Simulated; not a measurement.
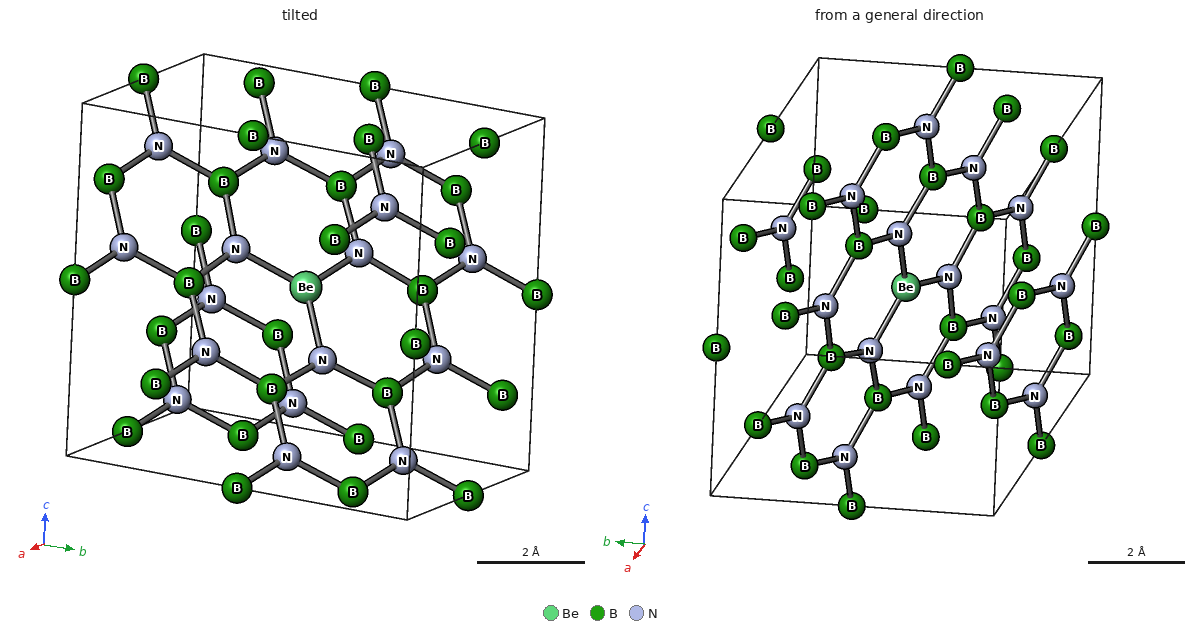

The image is a ball-and-stick drawing of a crystal, viewed slightly off an axis and from a general direction. One supercell is framed, with atoms on its boundary repeated. The host is BN, in a cell of 32 sites, and the cell carries a charge of +1.

Q: Where does the cell differ from the host, and how?

A: Beryllium on a boron site (a substitutional impurity). It is bonded to three N in a trigonal planar arrangement at about 1.5 Å.

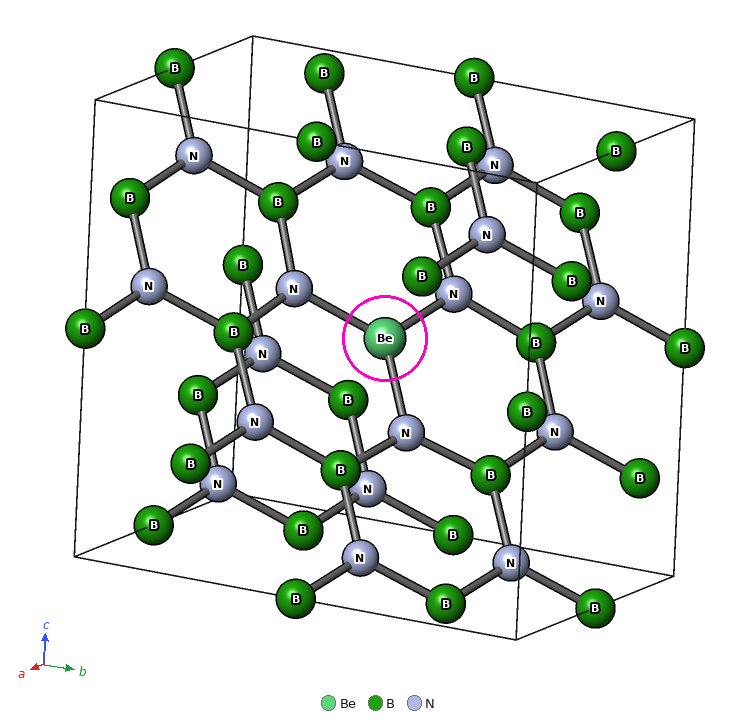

The same cell with a ring at the defect's site.

The atoms were relaxed in the host's cell with DFT PBE+D3(BJ), scalar-relativistic, plane waves, PAW.

Run time: the PBE+D3(BJ) relaxation behind this (32 atoms in its input) took 6.2 s (wall time) on 4 threads of AMD EPYC 9R45 (Zen 5), with a peak memory of 0.87 GiB. The machine was shared, and the program was a development build.
